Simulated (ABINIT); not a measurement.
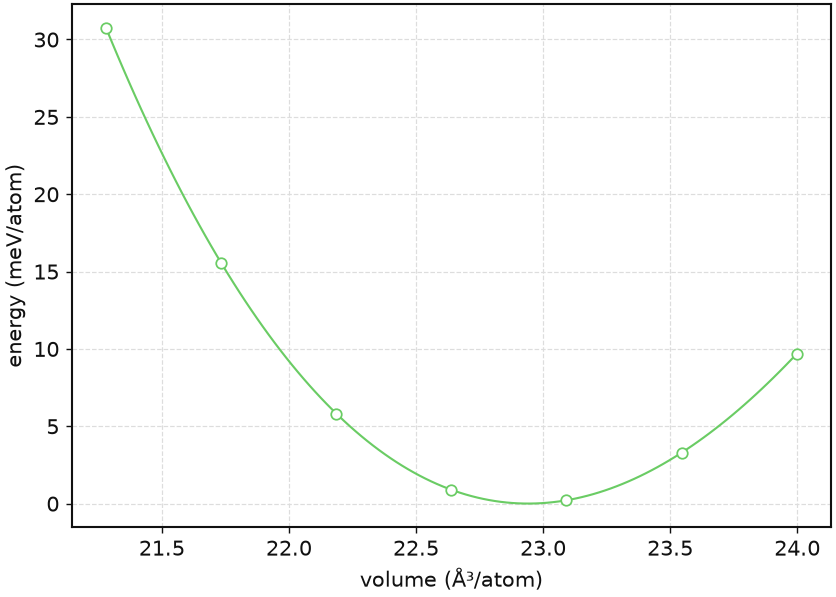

The plot gives the computed energy against volume.

Calculation (ABINIT 10.8.3): plane-wave DFT, no spin polarisation; energies at scaled volumes of the given cell, shape and fractions fixed, counted from the fit's minimum, third-order Birch-Murnaghan fit. Level: r2SCAN.

Q: For which of these solids was it computed?
A. GaP, F-43m (No. 216)
B. Ge, Fd-3m (No. 227)
C. BaTiO₃, Pm-3m (No. 221)

A: B, Ge: energy from 0.22 meV/atom to 30.72 meV/atom, V0 22.94 Å³/atom, B0 70 GPa. The others give: GaP, energy from 0.11 meV/atom to 20.63 meV/atom, V0 20.15 Å³/atom, B0 87.3 GPa; BaTiO₃, energy from −0.24 meV/atom to 29.28 meV/atom, V0 12.87 Å³/atom, B0 180 GPa.

For BaTiO₃, limits of the calculation: jth ba apart from other sets; pressures at fixed basis lie under the slope of the energies.

For GaP, limits of the calculation: meta gga on model core; meta gga on norm conserving file of another functional; pressures at fixed basis lie under the slope of the energies.

For Ge, limits of the calculation: pressures at fixed basis lie under the slope of the energies.

Cost: 3 timed runs behind this (r2SCAN equation of state; inputs of 2 to 5 atoms) took 3.8 to 11 min of wall time each, on 1 to 4 threads or MPI ranks of AMD EPYC 9R45 (Zen 5) or Arm Neoverse V2. Launch command of the longest: `abinit run.abi > log 2>&1`. The hosts were shared, so the times are rough.
